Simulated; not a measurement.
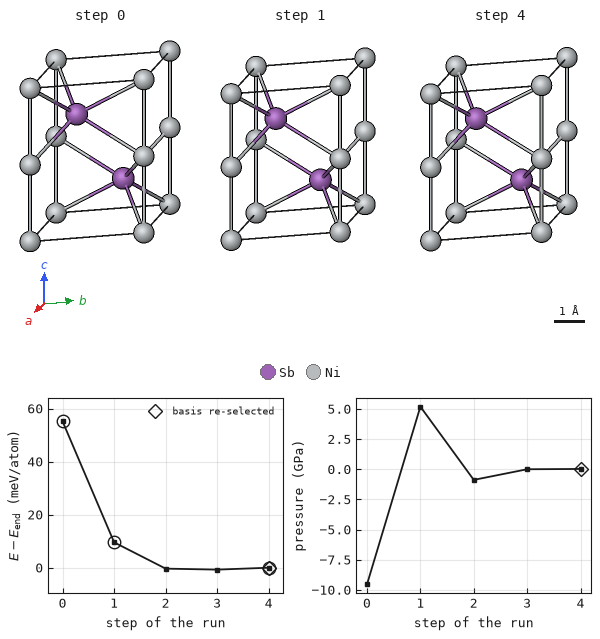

Frames of a relaxation of a crystal of NiSb (a generated structure, set up in P6_3/mmc) (coarse preliminary run), marked on the history of the run. Style: ball-and-stick. Shown: the cell of the calculation, slightly off an axis.

Case: Bi → Sb, Pd → Ni on all its sites, cell and atoms relaxed.

These are results of DFT PBEsol, scalar-relativistic, plane waves, PAW, not measurements.

Input file:
```yaml
crystal:
  lattice:
    - [4.0103836219, 0.0, 0.0]
    - [-2.005191811, 3.4730940955, 0.0]
    - [0.0, 0.0, 5.3186725991]
  atoms:
    - { symbol: Sb, position: [0.3333333333, 0.6666666667, 0.25] }
    - { symbol: Sb, position: [0.6666666667, 0.3333333333, 0.75] }
    - { symbol: Ni, position: [0.0, 0.0, 0.0] }
    - { symbol: Ni, position: [0.0, 0.0, 0.5] }
basis:
  ecutwfc: 420
kpoints:
  mp_grid: { grid: [6, 6, 4] }
hamiltonian:
  xc: pbesol
scf:
  occupations: { method: gaussian, width: 0.1 }
output:
  forces: true
  stress: true
  eigenvalues: true
relax:
  adjacent_minimum: "off"
  f_tol: 0.05
  max_steps: 60
  cell: { stress_tol: 0.5 }
```

Launched with:
```bash
dft run input.yaml --threads 1 --pin off --max-ram 2560MiB --backend cpu --events-out ev --progress --plain --runs-dir out
```

Describe the path.

No atom moves by more than 0.005 Å relative to the cell. The volume changes by −9.0 %, with a = b 4.010 → 3.908 Å (−2.6 %), c 5.319 → 5.097 Å (−4.2 %). Near-neighbour distances that change, for instance: Ni3–Ni4 2.659 → 2.549 Å, Sb1–Ni3 2.670 → 2.591 Å. The space group stays P6_3/mmc (No. 194). The energy falls by 55.1 meV per atom in 3 accepted moves (4 points after the start). All forces vanish by symmetry, so only the cell relaxes. The pressure goes from −9.54 to 0.03 GPa. The SCF was repeated once at an unchanged geometry on a basis and grid sized afresh for the cell, which shifted the energy by 0.7 meV per atom at most. Energy changes below include the shifts from bases selected anew. From step 0 to 1: volume −12.2 %, energy −45.6 meV per atom. From step 1 to 4: volume +3.7 %, energy −9.6 meV per atom.

Limits of the set-up: an element that often carries a moment was run without spin polarisation.

The PBEsol cell relaxation behind this (4 atoms in its input) took 17 s on one thread of Arm Neoverse V2, with a peak memory of 0.36 GiB. The host was shared with other jobs. The program was a development build.
